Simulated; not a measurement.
```
CELL_PARAMETERS angstrom
3.77480 0.00000 0.00000
0.00000 3.77480 0.00000
0.00000 0.00000 3.77480
ATOMIC_POSITIONS crystal
Ba 0.00000 0.00000 0.00000
Pt 0.50000 0.50000 0.50000
O 0.50000 0.50000 0.00000
O 0.50000 0.00000 0.50000
O 0.00000 0.50000 0.50000
```

Space group Pm-3m; a structure from a database of computed crystals, not necessarily the ambient phase; computed pressure about 49 GPa in this cell.

These are results of DFT LDA, scalar-relativistic, plane waves, PAW, not measurements.

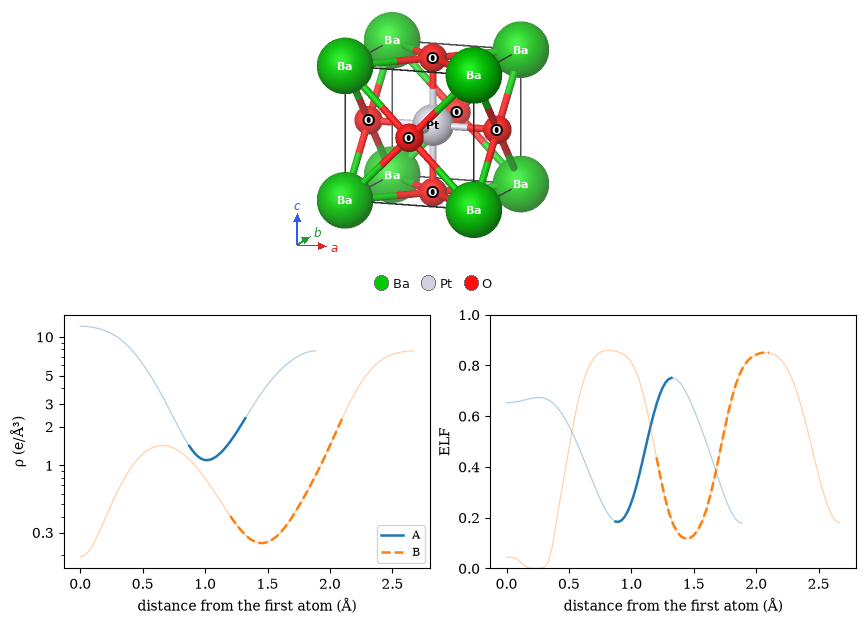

BaPtO₃. Valence pseudo-density and electron localisation function along straight lines between neighbouring atoms. Thin, pale parts lie inside the atomic spheres. The structure is drawn too.

Core electrons are frozen (PAW), and the valence fields are smoothed inside the atomic spheres.

**Which curve belongs to which contact (Ba–O and Pt–O)? The first atom named is at distance zero.**

Curve A: Pt–O (1.89 Å): ρ at the midpoint is about 1.2 e/Å³; the ELF peaks at about 0.75 in the valence shell of O, 0.6 Å from its nucleus, and is about 0.20 at the midpoint. Curve B: Ba–O (2.67 Å): the density is about 0.28 e/Å³ at the midpoint, with its minimum of 0.25 e/Å³ about 1.5 Å from Ba; the ELF is about 0.15 at the midpoint (no localised pair shows between them).

Run time: the LDA cell relaxation behind this (5 atoms in its input) took 22 s of wall time on 2 threads of AMD EPYC (Zen 3), with a peak memory of 0.43 GiB. Launch command: `dft run input.yaml --threads 2 --pin off --max-ram 5120MiB --backend cpu --events-out ev --progress --plain --runs-dir out`. The host was shared, and the program was a development build.
